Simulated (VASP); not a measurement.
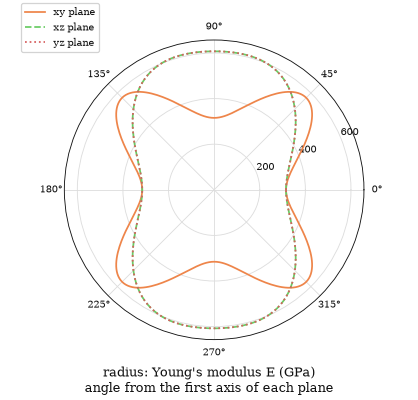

The plot gives the computed Young's modulus as a function of direction in the xy, xz and yz planes.

Computed with VASP 6.6.1: plane-wave DFT, no spin polarisation; elastic constants in Voigt order on the axes of the given cell. Level: PBEsol.

> For which of these solids was it computed?
A. Ge, Fd-3m (No. 227), 22.8 Å³/atom
B. SiO₂, P4_2/mnm (No. 136), 7.9 Å³/atom
C. Cu₃N, Pm-3m (No. 221), 13.4 Å³/atom

B, SiO₂: E along x, y, z: 315, 315, 607 GPa. The others give: Ge, E along x, y, z: 89, 89, 89 GPa; Cu₃N, E along x, y, z: 258, 258, 258 GPa.

Time and hardware: 3 timed runs behind this (PBEsol elastic-constant; inputs of 2 to 6 atoms) took 11 to 40 min of wall time each, on 1 to 2 MPI ranks of various Intel Xeon processors. The hosts were shared, so the times are rough.
